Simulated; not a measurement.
Geometry relaxation of MoTe2 (part 3 of 3)

MoTe2 (12 atoms in the cell); DFT PBEsol, scalar-relativistic, plane waves, PAW, no spin polarisation; cutoff 420 eV, 6×10×4 k-mesh, Gaussian smearing of 0.1 eV. The structure derives from a Materials Project entry.

Geometry of the input (Å; fractional positions):
```
6.3464  0.0000  0.0000
0.0000  3.4942  0.0000
-0.5490  0.0000  14.8562
Te 0.4193  0.0000  0.9012
Te 0.5811  0.5000  0.0985
Te 0.9095  0.5000  0.8618
Te 0.0910  0.0000  0.1379
Te 0.4325  0.5000  0.6383
Te 0.5672  0.0000  0.3621
Te 0.9363  0.0000  0.5989
Te 0.0631  0.5000  0.4014
Mo 0.8190  0.0000  0.9931
Mo 0.1815  0.5000  0.0065
Mo 0.6798  0.5000  0.4935
Mo 0.3197  0.0000  0.5068
```

### Trajectory as extended XYZ, continued
```
12
Lattice="6.2914 0.0000 0.0024 0.0000 3.4142 0.0000 -0.5387 0.0000 14.5168" Properties=species:S:1:pos:R:3:forces:R:3 step=3 energy=-74805.18628 pressure_GPa=-0.36
Te    2.1708    0.0000   13.0479   -0.0004   0.0000   0.0435
Te    3.5846    1.7071    1.4694    0.0013   0.0000  -0.0446
Te    5.2696    1.7071   12.4554    0.0016   0.0000  -0.0114
Te    0.4859    0.0000    2.0614   -0.0016   0.0000   0.0113
Te    2.3855    1.7071    9.3221   -0.0042   0.0000   0.0090
Te    3.3645    0.0000    5.1993    0.0033   0.0000  -0.0092
Te    5.5840    0.0000    8.7312    0.0015   0.0000  -0.0458
Te    0.1657    1.7071    5.7899   -0.0001   0.0000   0.0461
Mo    4.6181    0.0000   14.4208   -0.0503   0.0000   0.0094
Mo    1.1374    1.7071    0.0960    0.0493   0.0000  -0.0072
Mo    4.0111    1.7071    7.1661    0.0557   0.0000   0.0111
Mo    1.7387    0.0000    7.3553   -0.0561   0.0000  -0.0121
12
Lattice="6.3209 0.0000 -0.0004 0.0000 3.4117 0.0000 -0.5476 0.0000 14.2914" Properties=species:S:1:pos:R:3:forces:R:3 step=4 energy=-74805.19520 pressure_GPa=-0.08
Te    2.1779    0.0000   12.8447   -0.0261   0.0000  -0.0453
Te    3.5980    1.7058    1.4453    0.0261   0.0000   0.0456
Te    5.2908    1.7058   12.2317    0.0087   0.0000  -0.0728
Te    0.4850    0.0000    2.0581   -0.0087   0.0000   0.0734
Te    2.3943    1.7058    9.2029    0.0089   0.0000   0.0730
Te    3.3765    0.0000    5.0893   -0.0088   0.0000  -0.0734
Te    5.6127    0.0000    8.5932   -0.0205   0.0000   0.0443
Te    0.1580    1.7058    5.6988    0.0205   0.0000  -0.0444
Mo    4.6377    0.0000   14.1933   -0.1254   0.0000   0.0227
Mo    1.1382    1.7058    0.0966    0.1253   0.0000  -0.0229
Mo    4.0229    1.7058    7.0525    0.1297   0.0000   0.0211
Mo    1.7477    0.0000    7.2396   -0.1297   0.0000  -0.0212
12
Lattice="6.3103 0.0000 -0.0023 0.0000 3.4060 0.0000 -0.5513 0.0000 13.9655" Properties=species:S:1:pos:R:3:forces:R:3 step=5 energy=-74805.20492 pressure_GPa=0.36
Te    2.1672    0.0000   12.5162   -0.0346   0.0000   0.0350
Te    3.5940    1.7030    1.4486    0.0343   0.0000  -0.0362
Te    5.2794    1.7030   11.9046    0.0175   0.0000  -0.0422
Te    0.4818    0.0000    2.0601   -0.0179   0.0000   0.0420
Te    2.3890    1.7030    9.0379    0.0185   0.0000   0.0434
Te    3.3679    0.0000    4.9238   -0.0179   0.0000  -0.0429
Te    5.6009    0.0000    8.4307   -0.0201   0.0000  -0.0354
Te    0.1561    1.7030    5.5308    0.0193   0.0000   0.0372
Mo    4.6206    0.0000   13.8677   -0.0695   0.0000   0.0463
Mo    1.1406    1.7030    0.0971    0.0703   0.0000  -0.0465
Mo    4.0192    1.7030    6.8886    0.0735   0.0000   0.0531
Mo    1.7377    0.0000    7.0730   -0.0735   0.0000  -0.0539
12
Lattice="6.3112 0.0000 -0.0065 0.0000 3.4205 0.0000 -0.5611 0.0000 13.9547" Properties=species:S:1:pos:R:3:forces:R:3 step=6 energy=-74805.20981 pressure_GPa=0.09
Te    2.1515    0.0000   12.5095   -0.0173   0.0000   0.0253
Te    3.6009    1.7103    1.4374    0.0167   0.0000  -0.0228
Te    5.2710    1.7103   11.8889    0.0102   0.0000  -0.0150
Te    0.4813    0.0000    2.0582   -0.0100   0.0000   0.0159
Te    2.3852    1.7103    9.0312    0.0144   0.0000   0.0169
Te    3.3626    0.0000    4.9183   -0.0139   0.0000  -0.0176
Te    5.5935    0.0000    8.4161   -0.0117   0.0000  -0.0261
Te    0.1543    1.7103    5.5334    0.0112   0.0000   0.0242
Mo    4.6112    0.0000   13.8502   -0.0227   0.0000   0.0196
Mo    1.1412    1.7103    0.0969    0.0230   0.0000  -0.0216
Mo    4.0153    1.7103    6.8813    0.0236   0.0000   0.0252
Mo    1.7324    0.0000    7.0682   -0.0233   0.0000  -0.0239
12
Lattice="6.3166 0.0000 -0.0222 0.0000 3.4617 0.0000 -0.5984 0.0000 13.6704" Properties=species:S:1:pos:R:3:forces:R:3 step=7 energy=-74805.21578 pressure_GPa=-0.16
Te    2.0969    0.0000   12.2504    0.0287   0.0000  -0.0134
Te    3.6228    1.7308    1.3990   -0.0289   0.0000   0.0121
Te    5.2421    1.7308   11.5961   -0.0094   0.0000   0.0021
Te    0.4775    0.0000    2.0533    0.0092   0.0000  -0.0030
Te    2.3744    1.7308    8.8744    0.0033   0.0000  -0.0024
Te    3.3424    0.0000    4.7725   -0.0036   0.0000   0.0034
Te    5.5716    0.0000    8.2289    0.0195   0.0000   0.0069
Te    0.1451    1.7308    5.4180   -0.0197   0.0000  -0.0055
Mo    4.5789    0.0000   13.5479    0.0296   0.0000  -0.0089
Mo    1.1408    1.7308    0.1015   -0.0291   0.0000   0.0099
Mo    4.0005    1.7308    6.7249   -0.0435   0.0000   0.0080
Mo    1.7161    0.0000    6.9220    0.0440   0.0000  -0.0093
12
Lattice="6.3184 0.0000 -0.0208 0.0000 3.4490 0.0000 -0.5953 0.0000 13.7062" Properties=species:S:1:pos:R:3:forces:R:3 step=8 energy=-74805.21692 pressure_GPa=-0.05
Te    2.1073    0.0000   12.2789    0.0009   0.0000   0.0062
Te    3.6175    1.7245    1.4053   -0.0013   0.0000  -0.0036
Te    5.2454    1.7245   11.6307   -0.0012   0.0000   0.0029
Te    0.4794    0.0000    2.0537    0.0013   0.0000  -0.0020
Te    2.3763    1.7245    8.8960    0.0031   0.0000  -0.0019
Te    3.3451    0.0000    4.7905   -0.0033   0.0000   0.0011
Te    5.5793    0.0000    8.2552    0.0032   0.0000  -0.0071
Te    0.1420    1.7245    5.4314   -0.0031   0.0000   0.0046
Mo    4.5835    0.0000   13.5863    0.0104   0.0000  -0.0046
Mo    1.1413    1.7245    0.0981   -0.0105   0.0000   0.0025
Mo    4.0027    1.7245    6.7469   -0.0117   0.0000   0.0032
Mo    1.7187    0.0000    6.9396    0.0120   0.0000  -0.0013
12
Lattice="6.3180 0.0000 -0.0476 0.0000 3.4507 0.0000 -0.6581 0.0000 13.6857" Properties=species:S:1:pos:R:3:forces:R:3 step=9 energy=-74805.21750 pressure_GPa=-0.03
Te    2.0379    0.0000   12.2491   -0.0081   0.0000   0.0005
Te    3.6236    1.7253    1.3882    0.0076   0.0000   0.0000
Te    5.1754    1.7253   11.5850    0.0074   0.0000   0.0038
Te    0.4859    0.0000    2.0522   -0.0072   0.0000  -0.0038
Te    2.3518    1.7253    8.8733    0.0022   0.0000   0.0015
Te    3.3068    0.0000    4.7657   -0.0020   0.0000  -0.0016
Te    5.5551    0.0000    8.2183   -0.0057   0.0000   0.0013
Te    0.1035    1.7253    5.4206    0.0054   0.0000  -0.0018
Mo    4.5204    0.0000   13.5416    0.0095   0.0000   0.0161
Mo    1.1410    1.7253    0.0956   -0.0094   0.0000  -0.0157
Mo    3.9706    1.7253    6.7187   -0.0079   0.0000   0.0092
Mo    1.6879    0.0000    6.9203    0.0082   0.0000  -0.0094
12
Lattice="6.3300 0.0000 -0.0572 0.0000 3.4504 0.0000 -0.6815 0.0000 13.6350" Properties=species:S:1:pos:R:3:forces:R:3 step=10 energy=-74805.21707 pressure_GPa=-0.03 accepted=F
Te    2.0170    0.0000   12.1980    0.0091   0.0000   0.0009
Te    3.6324    1.7252    1.3796   -0.0083   0.0000  -0.0011
Te    5.1589    1.7252   11.5291   -0.0052   0.0000  -0.0169
Te    0.4907    0.0000    2.0484    0.0044   0.0000   0.0181
Te    2.3433    1.7252    8.8419    0.0056   0.0000  -0.0008
Te    3.3043    0.0000    4.7364   -0.0058   0.0000  -0.0001
Te    5.5565    0.0000    8.1804    0.0133   0.0000   0.0005
Te    0.0909    1.7252    5.3976   -0.0125   0.0000  -0.0002
Mo    4.5082    0.0000   13.4873   -0.0567   0.0000  -0.0444
Mo    1.1412    1.7252    0.0902    0.0566   0.0000   0.0436
Mo    3.9651    1.7252    6.6905    0.0430   0.0000  -0.0263
Mo    1.6823    0.0000    6.8877   -0.0435   0.0000   0.0265
12
Lattice="6.3197 0.0000 -0.0551 0.0000 3.4503 0.0000 -0.6758 0.0000 13.6671" Properties=species:S:1:pos:R:3:forces:R:3 step=11 energy=-74805.21772 pressure_GPa=-0.00
Te    2.0183    0.0000   12.2288   -0.0013   0.0000  -0.0018
Te    3.6265    1.7252    1.3830    0.0013   0.0000   0.0017
Te    5.1586    1.7252   11.5603   -0.0009   0.0000  -0.0004
Te    0.4862    0.0000    2.0514    0.0009   0.0000   0.0004
Te    2.3454    1.7252    8.8601    0.0002   0.0000   0.0003
Te    3.2977    0.0000    4.7522   -0.0002   0.0000  -0.0003
Te    5.5496    0.0000    8.2012    0.0001   0.0000  -0.0007
Te    0.0934    1.7252    5.4110   -0.0001   0.0000   0.0008
Mo    4.5038    0.0000   13.5174   -0.0018   0.0000   0.0001
Mo    1.1410    1.7252    0.0943    0.0018   0.0000   0.0001
Mo    3.9628    1.7252    6.7050    0.0028   0.0000  -0.0006
Mo    1.6802    0.0000    6.9073   -0.0026   0.0000   0.0003
12
Lattice="6.3209 0.0000 -0.0635 0.0000 3.4505 0.0000 -0.6956 0.0000 13.6580" Properties=species:S:1:pos:R:3:forces:R:3 step=12 energy=-74805.21776 pressure_GPa=-0.00
Te    1.9968    0.0000   12.2162   -0.0015   0.0000   0.0001
Te    3.6290    1.7252    1.3782    0.0015   0.0000  -0.0003
Te    5.1375    1.7252   11.5438    0.0008   0.0000   0.0000
Te    0.4883    0.0000    2.0505   -0.0008   0.0000   0.0000
Te    2.3383    1.7252    8.8514   -0.0002   0.0000  -0.0001
Te    3.2866    0.0000    4.7432    0.0001   0.0000   0.0001
Te    5.5432    0.0000    8.1884   -0.0006   0.0000   0.0003
Te    0.0816    1.7252    5.4061    0.0006   0.0000   0.0000
Mo    4.4843    0.0000   13.5013   -0.0002   0.0000   0.0001
Mo    1.1414    1.7252    0.0930    0.0001   0.0000   0.0001
Mo    3.9541    1.7252    6.6950    0.0013   0.0000   0.0008
Mo    1.6708    0.0000    6.8995   -0.0013   0.0000  -0.0010
12
Lattice="6.3209 0.0000 -0.0635 0.0000 3.4505 0.0000 -0.6956 0.0000 13.6580" Properties=species:S:1:pos:R:3:forces:R:3 step=13 energy=-74805.21278 pressure_GPa=-0.00
Te    1.9968    0.0000   12.2162   -0.0015   0.0000  -0.0002
Te    3.6290    1.7252    1.3782    0.0015   0.0000   0.0000
Te    5.1375    1.7252   11.5438    0.0008   0.0000  -0.0003
Te    0.4883    0.0000    2.0505   -0.0008   0.0000   0.0003
Te    2.3383    1.7252    8.8514   -0.0002   0.0000   0.0002
Te    3.2866    0.0000    4.7432    0.0001   0.0000  -0.0002
Te    5.5432    0.0000    8.1884   -0.0005   0.0000   0.0005
Te    0.0816    1.7252    5.4061    0.0006   0.0000  -0.0003
Mo    4.4843    0.0000   13.5013   -0.0002   0.0000   0.0001
Mo    1.1414    1.7252    0.0930    0.0001   0.0000   0.0001
Mo    3.9541    1.7252    6.6950    0.0013   0.0000   0.0008
Mo    1.6708    0.0000    6.8995   -0.0013   0.0000  -0.0010
```

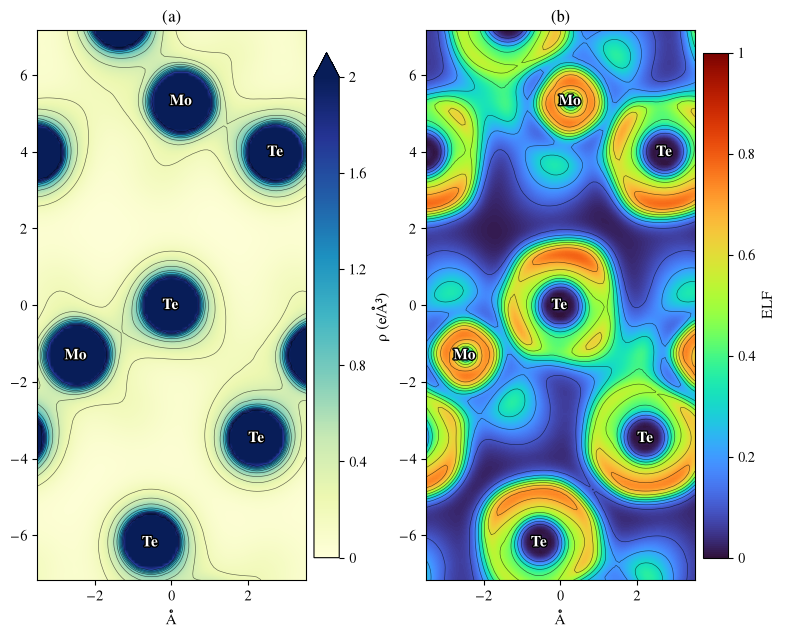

Figure 1. (a) valence pseudo-density; (b) ELF on the (010) plane of the conventional cell. Te–Mo (2.80 Å): ρ is about 0.41 e/Å³ halfway; the ELF peaks at about 0.70 between the atoms. Away from the nuclei the density in this plane falls to 0.02 e/Å³ at its lowest. The strong features right at Mo lie inside the PAW spheres (semicore, d or f shells) and say nothing about bonding. In a PAW calculation such maps are meaningful between the atoms, not at the nuclei.

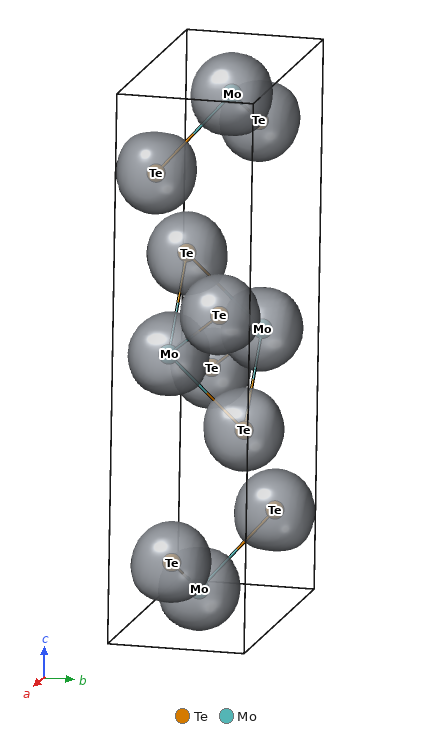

Figure 2. Isosurface of the valence pseudo-density at 0.6 e/Å³ (grey), seen slightly off an axis. Sticks mark near contacts. The outline is the cell set on symmetry axes. At this value the density breaks into separate islands; it holds about 70 % of the electrons treated as valence (semicore included). It is pinched off along the Te–Mo (2.69 Å) and Te–Mo (2.78 Å) contacts. On the grid the lowest density along these lines, outside the cores, is 0.45 e/Å³ (Te–Mo, 2.69 Å) and 0.39 e/Å³ (Te–Mo, 2.78 Å).

The PBEsol cell relaxation behind this (12 atoms in its input) took 21 min (wall time) on 2 threads of Intel Xeon 6975P-C (Granite Rapids), with a peak memory of 2.4 GiB. Command: `dft run input.yaml --threads 2 --pin off --max-ram 5120MiB --backend cpu --events-out ev --progress --plain --runs-dir out`. The host was shared with other jobs. The program was a development build.
